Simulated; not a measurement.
```cif
data_structure
_symmetry_space_group_name_H-M 'P 1'
_symmetry_Int_Tables_number 1
_cell_length_a 5.6440
_cell_length_b 5.6440
_cell_length_c 10.5010
_cell_angle_alpha 90.000
_cell_angle_beta 90.000
_cell_angle_gamma 90.000
_cell_volume 334.50
loop_
_atom_site_label
_atom_site_type_symbol
_atom_site_fract_x
_atom_site_fract_y
_atom_site_fract_z
_atom_site_occupancy
Cd1 Cd 0.00000 0.50000 0.25000 1
Cd2 Cd 0.50000 0.00000 0.75000 1
Cd3 Cd 0.00000 0.00000 0.00000 1
Cd4 Cd 0.50000 0.50000 0.50000 1
Si1 Si 0.00000 0.00000 0.50000 1
Si2 Si 0.50000 0.50000 0.00000 1
Si3 Si 0.50000 0.00000 0.25000 1
Si4 Si 0.00000 0.50000 0.75000 1
P1 P 0.20734 0.25000 0.62500 1
P2 P 0.70734 0.75000 0.12500 1
P3 P 0.25000 0.79266 0.37500 1
P4 P 0.75000 0.29266 0.87500 1
P5 P 0.29266 0.25000 0.12500 1
P6 P 0.79266 0.75000 0.62500 1
P7 P 0.75000 0.20734 0.37500 1
P8 P 0.25000 0.70734 0.87500 1
```

Space group I-42d; a cell that goes back to a database of computed crystals (as listed there, or changed since), not necessarily the ambient phase.

Method: DFT PBEsol, scalar-relativistic, plane waves, PAW.

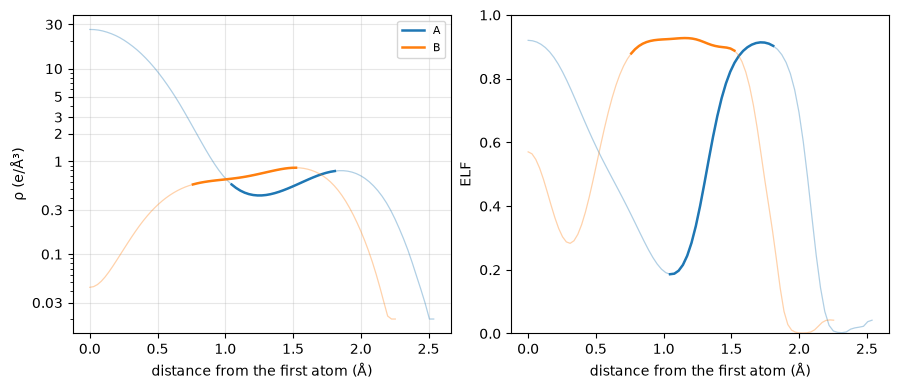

CdSiP2. Valence electron density and electron localisation function along straight lines between neighbouring atoms. Thin, pale parts lie inside the atomic spheres.

In a PAW calculation such maps are meaningful between the atoms, not at the nuclei.

Q: Which curve belongs to which contact (Cd–P and Si–P)? The first atom named is at distance zero.

A: Curve A: Cd–P (2.54 Å): the density is about 0.43 e/Å³ at the midpoint; the ELF peaks at about 0.90 in the valence shell of P, 0.8 Å from its nucleus, and is about 0.40 at the midpoint. Curve B: Si–P (2.25 Å): the density is about 0.68 e/Å³ at the midpoint; the ELF peaks at about 0.95 between the atoms (a shared electron pair).

Time and hardware: the PBEsol cell relaxation behind this (8 atoms in its input) took 1.7 min of wall time on 4 threads of Intel Xeon at 2.5 GHz (Skylake/Cascade Lake), with a peak memory of 0.76 GiB. The command was `dft run input.yaml --threads 4 --pin off --max-ram 10240MiB --backend cpu --events-out ev --progress --plain --runs-dir out`. The host was shared, and the program was a development build.
